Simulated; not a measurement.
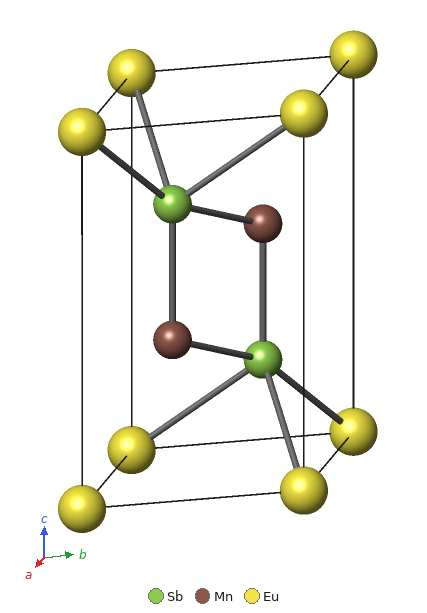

Ball-and-stick drawing of the structure, looking slightly off an axis. The wireframe shows the simulation cell.

```xyz
5
Lattice="4.6121 0.0000 0.0000 -2.3060 3.9942 0.0000 0.0000 0.0000 7.7305" Properties=species:S:1:pos:R:3 pbc="T T T"
Sb   -0.0002    2.6629    2.0099
Sb    2.3063    1.3313    5.7206
Mn   -0.0002    2.6629    4.7929
Mn    2.3063    1.3313    2.9376
Eu    0.0000    0.0000    0.0000
```

Setup: unnamed code, DFT, PAW plane waves, PBE; cutoff 420 eV, k-mesh 6×6×3, Fermi-Dirac smearing of 0.1 eV, collinear spins.

### Which sites are magnetic, and in what arrangement?

In the lowest state found: ferrimagnetic (within this cell). Site moments: 1 Eu +6.8 μB, 1 Mn +4.0 μB and 1 Mn −4.0 μB. The net spin moment of the whole cell is 6.9 μB.

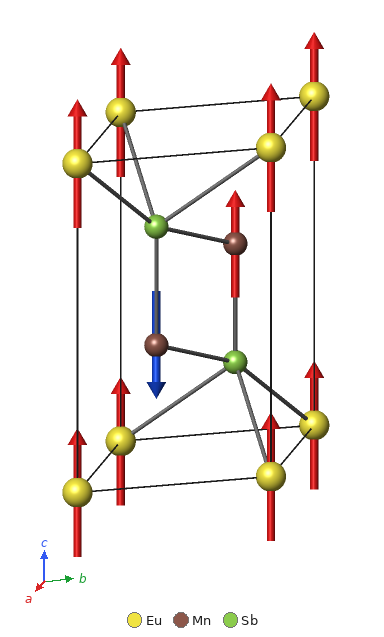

Arrows are the site magnetic moments above 0.25 μB; longer means larger, and red and blue are up and down (without spin-orbit coupling the axis itself is arbitrary).

Origin: a structure as deposited in the Crystallography Open Database, scaled to 102.8 % of the listed volume; unrelaxed. It went into a calculation with the program.

Timing: the run behind this (5 atoms in its input) took 4.8 min of wall time on one thread (processor not recorded). The program was a development build.
